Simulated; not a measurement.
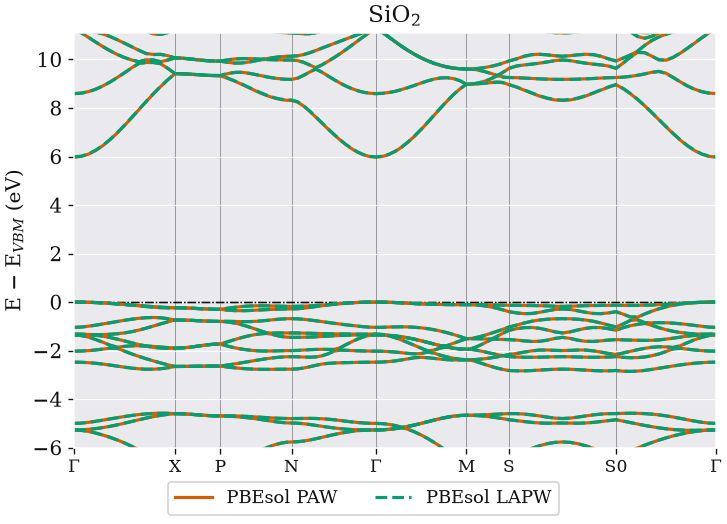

Band structures of SiO₂, space group I-42d, 6 atoms in the cell, by two methods on the same cell. Each is counted from its own valence-band top.

What changes from one method to the other?

The gap hardly changes: PBEsol PAW gives a gap of 5.97 eV along the path and PBEsol LAPW gives a gap of 5.98 eV along the path. Over the top 3 filled bands the two differ by 0.00 eV on average.

Settings. PBEsol PAW: DFT, PBEsol, PAW with the program's default frozen-core files, scalar-relativistic, no spin polarisation, 7×7×7 k mesh, 420 eV cutoff. PBEsol LAPW: DFT, PBEsol, all-electron LAPW, scalar-relativistic, no spin polarisation, 7×7×7 k mesh, Fermi-Dirac smearing of 0.03 eV.

Time and hardware: of two timed runs behind this, the shorter took 37 s of wall time and the longer 1.9 min, on 2 threads of Intel Xeon Platinum 8375C (Ice Lake). Shared hosts; development build.
